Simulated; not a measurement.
## Run report: W8O24F, geometry relaxation (part 6 of 6)

W8O24F (defect cell, 33 atoms in the cell); DFT PBE, scalar-relativistic, plane waves, PAW, spin-polarised; cutoff 420 eV, 2×2×2 k-mesh, Gaussian smearing of 0.01 eV, collinear spins. The structure derives from a Materials Project entry. It belongs to a series of runs on one base structure; here: F interstitial, charge +0, atoms relaxed at the host's cell.

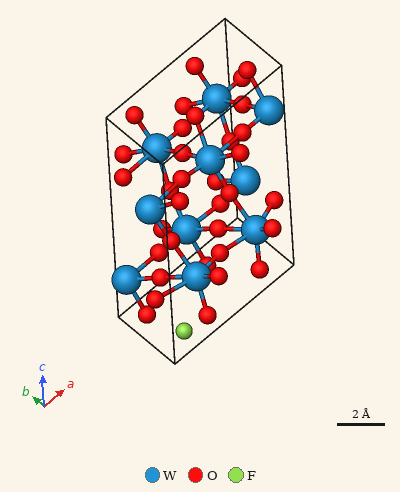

*The geometry at step 21 of the log (ball-and-stick view of the cell of the calculation, seen slightly off an axis).*

Trajectory as extended XYZ, continued:
```
33
Lattice="0.0000 0.0000 8.0274 5.3431 5.3431 4.0137 -5.3431 5.3431 4.0137" Properties=species:S:1:pos:R:3:forces:R:3 step=17 energy=-97511.81395
W     2.4934    5.3546   11.7677    0.0353   0.0289   0.0054
W     2.4993    5.3753    7.7717    0.0142  -0.0392  -0.0123
W    -2.5850    5.1917   11.7725   -0.0355   0.0380  -0.0190
W    -2.6014    5.1974    7.7749   -0.0014  -0.0347  -0.0042
W     0.0388    2.4608    8.2625   -0.0451  -0.0327   0.0576
W     0.0362    2.4857    4.3384   -0.0080   0.0294   0.0327
W    -0.1334    8.0752   12.3291   -0.0020   0.0283  -0.0444
W    -0.1359    8.0814    8.3187    0.0499   0.0325   0.0478
O    -2.5611    5.3017    6.0241    0.0018   0.0228  -0.0301
O    -2.5804    5.2679   10.0217   -0.0199   0.0017   0.0045
O     2.5824    5.3741    6.0188   -0.0038   0.0216  -0.0107
O     2.5711    5.3423   10.0173    0.0071  -0.0062  -0.0056
O    -0.0305    8.0933    6.0542   -0.0096  -0.0076   0.0167
O    -0.0415    8.0587   10.0702   -0.0032   0.0109  -0.0201
O     0.0432    2.5896    2.0613    0.0069   0.0192  -0.0055
O     0.0303    2.6965    6.0865    0.0038   0.0018  -0.0021
O     1.4427    1.3835    7.9182    0.0395  -0.0678   0.0522
O     1.4134    1.3140    4.1567    0.0409  -0.0150  -0.0112
O     1.3122    6.7211   12.0437    0.0041  -0.0060   0.0054
O     1.3255    6.7577    8.0160   -0.0388   0.0323   0.0073
O     1.2986    4.0194    8.0564   -0.0106  -0.0123  -0.0126
O     1.3161    3.9856    3.9926   -0.0084  -0.0182   0.0142
O    -3.9838    4.0012    8.0026   -0.0194  -0.0200   0.0269
O    -3.9868    4.0361    4.0235   -0.0024   0.0110  -0.0228
O     3.9773    4.0550    8.0529    0.0019  -0.0289   0.0221
O     3.9901    4.0885    4.0488   -0.0063   0.0006  -0.0129
O    -1.2609    3.9940    8.0728    0.0255   0.0157  -0.0192
O    -1.2627    3.9689    3.9831    0.0184  -0.0411   0.0367
O    -1.3134    6.6755   12.0850   -0.0043   0.0214   0.0190
O    -1.3286    6.7101    8.0583   -0.0104  -0.0101  -0.0130
O    -1.3716    1.3822    7.9209   -0.0007  -0.0399   0.0371
O    -1.3512    1.3192    4.1522   -0.0319  -0.0075  -0.0209
F     0.0251    0.5278    1.9302    0.0126   0.0713  -0.1192
33
Lattice="0.0000 0.0000 8.0274 5.3431 5.3431 4.0137 -5.3431 5.3431 4.0137" Properties=species:S:1:pos:R:3:forces:R:3 step=21 energy=-97511.93995
W     2.4815    5.3317   11.7744   -0.2338  -0.1839   0.1395
W     2.4701    5.3305    7.7909    0.4586   0.2207  -0.4866
W    -2.5723    5.1854   11.7827    0.2452  -0.1632   0.0906
W    -2.5596    5.1709    7.8001   -0.5151   0.0700  -0.5319
W     0.0349    2.3635    8.2666    0.0354  -0.0954   0.7087
W     0.0321    2.4607    4.3895   -0.0675  -0.0758  -1.0745
W    -0.1163    8.0651   12.3529   -0.1847   0.2693  -0.3451
W    -0.1326    8.0770    8.3202    0.2880  -0.0185   0.4681
O    -2.6033    5.3247    6.0398    0.0374  -0.0340   0.3246
O    -2.5248    5.2013   10.0243    0.0017   0.0137   0.0459
O     2.6147    5.3848    6.0311   -0.0357  -0.0138   0.2176
O     2.5178    5.2674   10.0183   -0.0082  -0.0054   0.0566
O    -0.0291    8.0776    6.0769   -0.0003  -0.0179   0.1637
O    -0.0340    8.0633   10.0779   -0.0259   0.0070  -0.3036
O     0.0453    2.8739    2.0885    0.0118  -0.0149  -0.3804
O     0.0296    2.5999    6.1237    0.0065   0.1756   0.7330
O     1.5055    1.4142    7.8154   -0.1167  -0.0650   0.1924
O     1.3894    1.2916    4.1196    0.1767  -0.0804   0.0908
O     1.3049    6.7013   12.0549    0.0432  -0.0118  -0.0199
O     1.3263    6.7428    8.0354   -0.1572   0.1258   0.0501
O     1.2784    3.9863    8.0038   -0.1924  -0.1664   0.0465
O     1.3146    3.9717    4.0954    0.1457   0.1718  -0.0437
O    -3.9808    3.9918    8.0341    0.0566  -0.0293   0.0405
O    -4.0005    4.0557    4.0366   -0.0454  -0.0212  -0.0455
O     3.9763    4.0388    8.0700    0.0692  -0.1552   0.0682
O     3.9902    4.0850    4.0637   -0.0056  -0.0289  -0.0556
O    -1.2494    3.9414    8.0130    0.0838   0.0022   0.0119
O    -1.2772    3.9553    4.0920   -0.1385   0.1283  -0.0184
O    -1.2957    6.6571   12.0978    0.0270   0.0533   0.0164
O    -1.3295    6.6931    8.0811    0.0084   0.0127  -0.0044
O    -1.4172    1.3807    7.8175    0.0759  -0.0120   0.0816
O    -1.3403    1.3000    4.1212   -0.1067  -0.0363   0.0730
F     0.0187    0.9018    1.6943    0.0627  -0.0212  -0.3102
33
Lattice="0.0000 0.0000 8.0274 5.3431 5.3431 4.0137 -5.3431 5.3431 4.0137" Properties=species:S:1:pos:R:3:forces:R:3 step=25 energy=-97511.98842
W     2.4820    5.3307   11.7754   -0.0070  -0.0048   0.0025
W     2.4781    5.3369    7.7825   -0.0010  -0.0057  -0.0136
W    -2.5692    5.1858   11.7834   -0.0033  -0.0020  -0.0037
W    -2.5733    5.1741    7.7879   -0.0041  -0.0063  -0.0100
W     0.0358    2.3633    8.2957   -0.0025   0.0141   0.0008
W     0.0322    2.4634    4.3718   -0.0024   0.0045  -0.0236
W    -0.1216    8.0711   12.3415   -0.0054  -0.0055  -0.0077
W    -0.1245    8.0745    8.3273    0.0087  -0.0053   0.0075
O    -2.5957    5.3152    6.0362    0.0000   0.0017   0.0036
O    -2.5359    5.2160   10.0282   -0.0009  -0.0002   0.0088
O     2.6060    5.3788    6.0291    0.0020   0.0032   0.0029
O     2.5282    5.2770   10.0211    0.0004  -0.0007   0.0085
O    -0.0298    8.0785    6.0677   -0.0009  -0.0024   0.0034
O    -0.0351    8.0676   10.0784   -0.0007   0.0002  -0.0074
O     0.0435    2.8487    2.0988   -0.0012   0.0097   0.0040
O     0.0336    2.6251    6.1213    0.0005   0.0001   0.0218
O     1.5016    1.4107    7.8503    0.0197  -0.0111  -0.0062
O     1.3976    1.2905    4.1277   -0.0005  -0.0007   0.0004
O     1.3068    6.7017   12.0496    0.0049  -0.0038  -0.0005
O     1.3245    6.7472    8.0365   -0.0054   0.0055   0.0023
O     1.2752    3.9914    8.0229   -0.0016   0.0020   0.0026
O     1.3160    3.9722    4.0784   -0.0038   0.0018  -0.0033
O    -3.9828    3.9897    8.0275    0.0008   0.0047   0.0025
O    -3.9995    4.0523    4.0298    0.0063   0.0080  -0.0035
O     3.9676    4.0343    8.0672    0.0015   0.0021   0.0015
O     3.9926    4.0816    4.0563   -0.0066   0.0083  -0.0026
O    -1.2534    3.9530    8.0320    0.0036   0.0029   0.0029
O    -1.2782    3.9539    4.0781    0.0072  -0.0054  -0.0016
O    -1.2950    6.6584   12.0925    0.0004   0.0010   0.0028
O    -1.3283    6.6969    8.0769    0.0030   0.0018   0.0007
O    -1.4144    1.3882    7.8357   -0.0157  -0.0113   0.0007
O    -1.3450    1.2963    4.1247    0.0073   0.0027  -0.0010
F     0.0275    0.8612    1.6710   -0.0030  -0.0092   0.0046
```

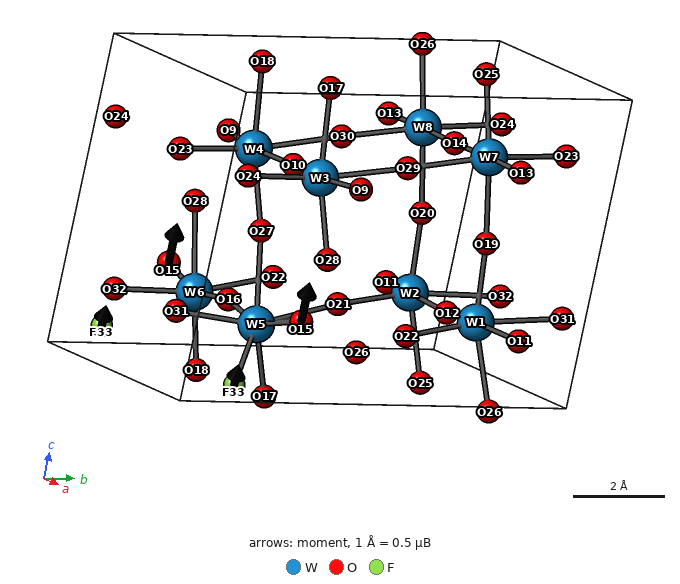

*Magnetic moments of the sites as black arrows (ball-and-stick view of the cell of the calculation, seen slightly off an axis; bonded neighbours outside the cell are drawn too; atoms are numbered from 1 in the order of the input); small moments hardly show. The run is collinear, so the axis drawn is arbitrary.*

Site moments: O15 (0.55 μB); F33 (0.29 μB). They are counted near the atoms and needn't add up to the moment of the cell.

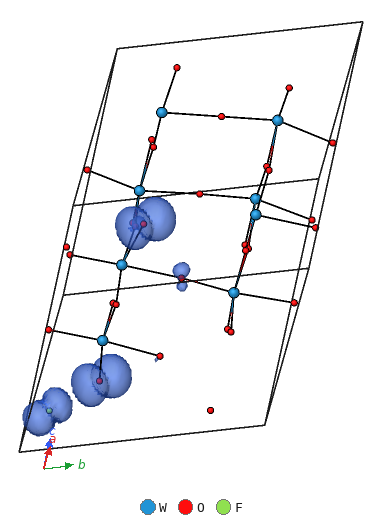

*Isosurface of the magnetisation density (up minus down) at +0.04 e/Å³ (blue), seen at an oblique angle. Sticks mark near contacts. The outline is the calculation cell.*

The largest spin moments sit on O: +0.6 μB in one cell of 33 atoms. The cell of the calculation (33 atoms) carries 1.0 μB net. In a PAW calculation such maps are meaningful between the atoms, not at the nuclei.

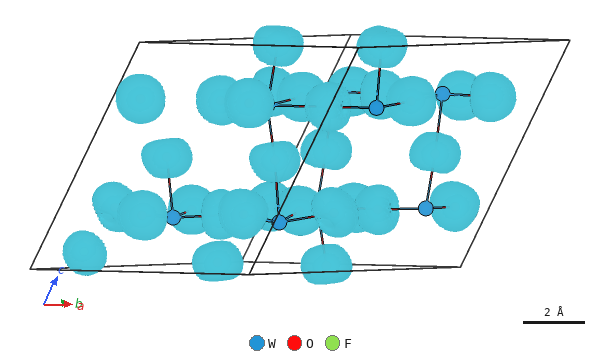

*Isosurface of the ELF at 0.75 (cyan), seen at an oblique angle. Core shells and regions of very low density are left out. Sticks mark near contacts. The outline is the calculation cell.*

Along the contacts the grid gives the following. W–O (1.75 Å): the ELF peaks at about 0.75 in the valence shell of O, 0.5 Å from its nucleus, and drops to about 0.30 between the two atoms. W–F (2.06 Å): the ELF peaks at about 0.80 in the valence shell of F, 0.6 Å from its nucleus, and drops to about 0.20 between the two atoms.

Results in brief:

```csv
quantity,value
outcome,converged
electrons treated,263
free energy,−97511.9884 eV
Fermi energy,5.987 eV
gap on the k-point mesh,0.29 eV
net moment of the cell,1.00 μB
integrated absolute moment,1.15 μB
final volume,458.34 Å³
largest force (length of the vector) at the end,0.024 eV/Å
hardware,"4 threads of Intel Xeon @ 2.50GHz (Skylake/Cascade Lake), 189 GiB of memory available, shared host"
wall time,33 min (CPU time 2 h)
peak memory,2.3 GiB
```

Notes:

The mesh needn't hold the band edges, so the true gap of this method can differ. Spin–orbit coupling is left out, which matters for W. The k-point mesh may be coarse for a cell of this size, so the results may not be converged.
